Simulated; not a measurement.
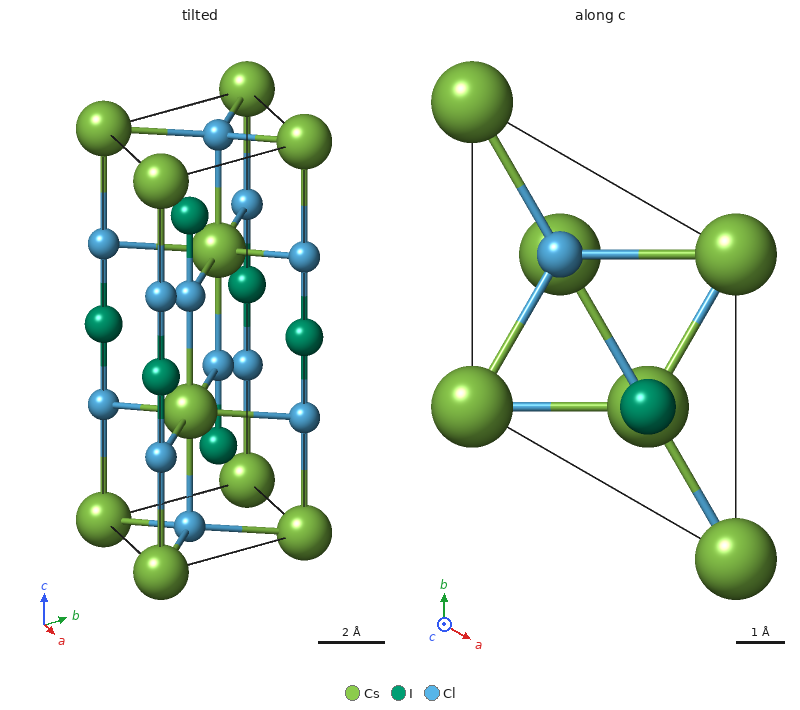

Ball-and-stick representation of a periodic structure, projected slightly off an axis and along the c axis. The conventional unit cell is outlined; an atom on or near a face, edge or corner is repeated at each equivalent position.

CsICl2, space group R-3m (No. 166), a = 6.352 Å, b = 6.352 Å, c = 12.458 Å, α = 90.00°, β = 90.00°, γ = 120.00°. The structure comes from a structure listed in the Materials Project. Earlier steps of the study may have refined or changed the cell and positions. A calculation with the program used it as input.

This one geometry was computed with an electronic-structure code (DFT, plane waves, PAW) at six levels of theory: HSE06, r2SCAN, dielectric-dependent PBE0 (fraction 1/eps_inf of PBE), PBE, PBE with spin-orbit coupling and PBE0. It was relaxed beforehand with r2SCAN.

How does the band gap change with the level of theory?

PBE with spin-orbit coupling: a gap of 2.11 eV, indirect; PBE: a gap of 2.21 eV, indirect; r2SCAN: a gap of 2.54 eV, indirect; HSE06: a gap of 3.34 eV, indirect; PBE0: a gap of 4.08 eV, indirect; dielectric-dependent PBE0 (fraction 1/eps_inf of PBE): a gap of 4.46 eV, indirect.

Collect the results in a table.

| level | cutoff (eV) | k-mesh of the run's cell | gap (eV) | pressure (GPa) |
| --- | --- | --- | --- | --- |
| HSE06 | 420 | 4×4×4 | 3.34 | 0.1 |
| r2SCAN | 500 | 6×6×6 | 2.54 | 0.0 |
| dielectric-dependent PBE0 (fraction 1/eps_inf of PBE) | 420 | 4×4×4 | 4.46 | -0.1 |
| PBE | 420 | 6×6×6 | 2.21 | 0.8 |
| PBE with spin-orbit coupling | 420 | 6×6×6 | 2.11 | 1.0 |
| PBE0 | 420 | 4×4×4 | 4.08 | 0.1 |

Gaps are taken on the k-mesh, the band path or extra points of each run.

Timing: 6 timed runs behind this (inputs of 4 atoms) needed 4.8 s to 2.9 min of wall time each (median 66 s), on 2 threads of Intel Xeon 6975P-C (Granite Rapids). For example: PBE band structure, 4.8 s; r2SCAN single point, 7.1 s; PBE0 single point, 1.9 min; HSE06 single point, 2 min. Launch command: `dft run input.yaml --threads 2 --pin off --max-ram 2211MiB --backend cpu --events-out ev --progress --plain --runs-dir out`. Each time covers all that its run computed. The hosts were shared, and the program was a development build.
